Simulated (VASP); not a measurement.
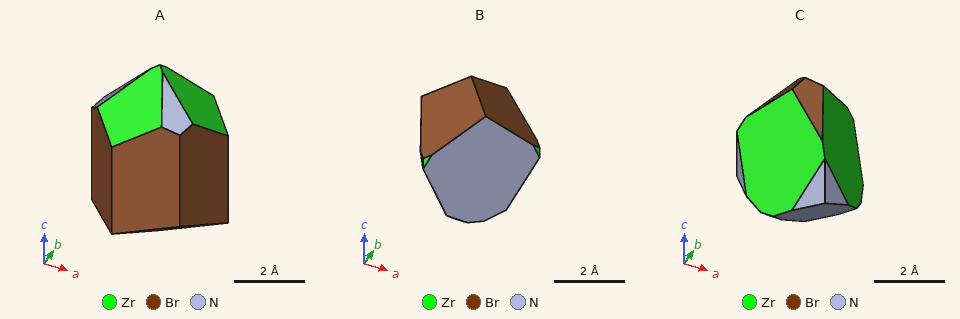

Computed Voronoi cells of the 3 sites of this structure, drawn to one scale and in one orientation; each face has the colour of the neighbour behind it.

ZrBrN, space group P-3m1 (No. 164), a = 3.496 Å, b = 3.496 Å, c = 13.874 Å, α = 90.00°, β = 90.00°, γ = 120.00°

```
site  Wyckoff       x       y       z
  Zr       2c  0.0000  0.0000  0.1638
  Br       2d  0.3333  0.6667  0.6894
   N       2d  0.3333  0.6667  0.1209
```

Origin: a cell listed in the Materials Project, as set up for an electronic-structure calculation.

Q: Which cell belongs to which site?

A: A is Br (15 faces above 1 % of the solid angle, 38.2 Å³, mostly facing Br); B is Zr (6 faces above 1 % of the solid angle, 15.2 Å³, mostly facing N); C is N (15 faces above 1 % of the solid angle, 20.1 Å³, mostly facing Zr).

The PBE single point behind this (6 atoms in its input) took 2.1 min of wall time on one MPI rank of AMD EPYC 9R14 (Zen 4). Launch command: `mpirun -np 1 vasp_std > vasp.out`. The host was shared with other jobs, which can slow a run.
